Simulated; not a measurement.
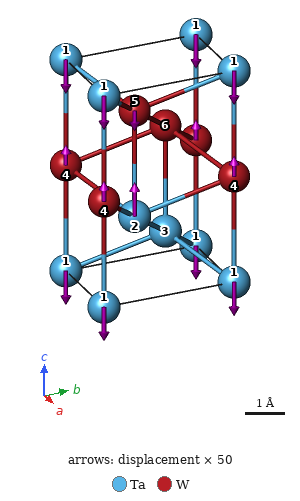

A relaxation of a crystal of TaW (set up in P-3m1). The starting structure is drawn; purple arrows show the displacements (the part carried along by the change of the cell is left out), 50 times their true length.

A ball-and-stick model of the cell of the calculation, seen slightly off an axis.

Case: superlattice of 3 and 3 planes along [1 1 1].

All numbers below come from DFT PBE, scalar-relativistic, plane waves, PAW.

Input
```yaml
crystal:
  lattice:
    - [4.5978985245, 0.0, 0.0]
    - [-2.2989492623, 3.9818969263, 0.0]
    - [0.0, 0.0, 5.6312526371]
  atoms:
    - { symbol: Ta, position: [0.0, 0.0, 0.0] }
    - { symbol: Ta, position: [0.6666666667, 0.3333333333, 0.3333333333] }
    - { symbol: Ta, position: [0.3333333333, 0.6666666667, 0.1666666667] }
    - { symbol: W, position: [1.0, 1.0, 0.5] }
    - { symbol: W, position: [0.6666666667, 0.3333333333, 0.8333333333] }
    - { symbol: W, position: [0.3333333333, 0.6666666667, 0.6666666667] }
basis:
  ecutwfc: 420
kpoints:
  mp_grid: { grid: [12, 12, 6] }
hamiltonian:
  xc: pbe
scf:
  occupations: { method: gaussian, width: 0.1 }
output:
  forces: true
  stress: true
  eigenvalues: true
  populations: true
relax:
  adjacent_minimum: "off"
  f_tol: 0.01
  max_steps: 45
  cell: { stress_tol: 0.05 }
```

Command:
```bash
dft run input.yaml --threads 2 --pin off --max-ram 5120MiB --backend cpu --events-out ev --progress --plain --runs-dir out
```

Which element moves most?

Answer. Tantalum: up to 0.018 Å, against 0.011 Å for tungsten.

Describe the change and its energy.

Answer. The largest moves relative to the cell, 0.018 Å, are those of Ta1 and Ta2. Ta1 goes along −c. Largest moves by element: Ta 0.018 Å, W 0.011 Å. The drawn cell changes as follows: a = b 4.598 → 4.595 Å (−0.1 %), c 5.631 → 5.585 Å (−0.8 %); the volume changes by −0.9 %. Some distances before and after: Ta1–W4 2.816 → 2.763 Å, Ta3–W6 2.816 → 2.792 Å, W4–W5 3.251 → 3.228 Å, Ta1–W6 3.251 → 3.231 Å. The space group stays P-3m1 (No. 164). The energy falls by 3.4 meV per atom in 4 accepted moves (6 points after the start). Largest force component: 0.39 eV/Å at the start, 0.0073 eV/Å at the end. The pressure goes from −2.30 to 0.00 GPa. The line search rejected the trial step at point 1 of the run, counted from 0. The SCF was repeated once at an unchanged geometry on a basis and grid sized afresh for the cell, which shifted the energy by 0.1 meV per atom at most.

Run time: the PBE cell relaxation behind this (6 atoms in its input) took 1.9 min of wall time on 2 threads of Arm Neoverse V1, with a peak memory of 0.65 GiB. The host was shared, so the time is rough. The program was a development build.
